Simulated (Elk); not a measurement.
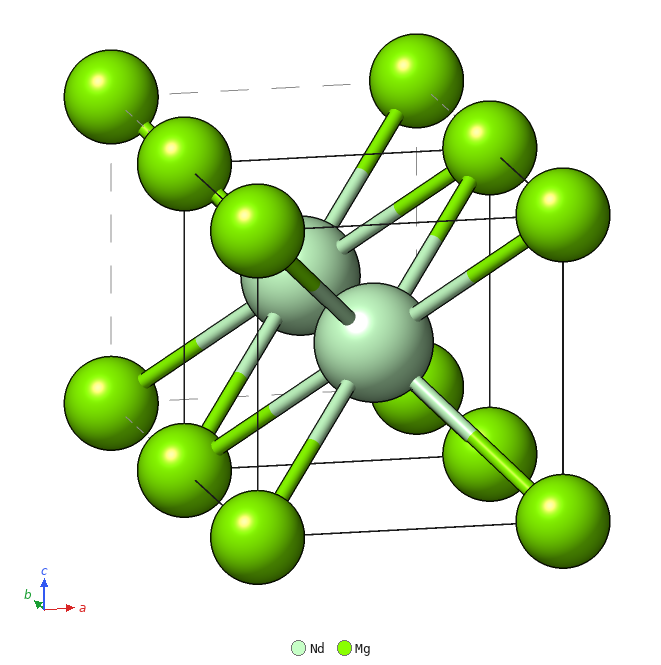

Ball-and-stick drawing of the structure, looking slightly off an axis. The picture spans 1×2×1 cells, one conventional unit cell being drawn with solid lines.

- The solid is NdMg.
- The atoms follow space group Pm-3m (No. 221); the Bravais lattice is primitive cubic.
- In terms of structure types, this is caesium chloride (CsCl, B2) type.
- Counting shared atoms by their share gives 1 Nd, 1 Mg, or 2 atoms.
- The neighbours of Nd are eight Mg in a cubic arrangement. The neighbours of Mg are eight Nd in a cubic arrangement.
- The bonds build a three-dimensional framework.

Provenance: a structure as deposited in the Crystallography Open Database. Earlier steps of the study may have refined or changed the cell and positions. It was run through Elk as a DFT input.

Cost: the Elk run behind this (2 atoms in its input) needed 8.6 min (wall time) on one thread (processor not recorded).
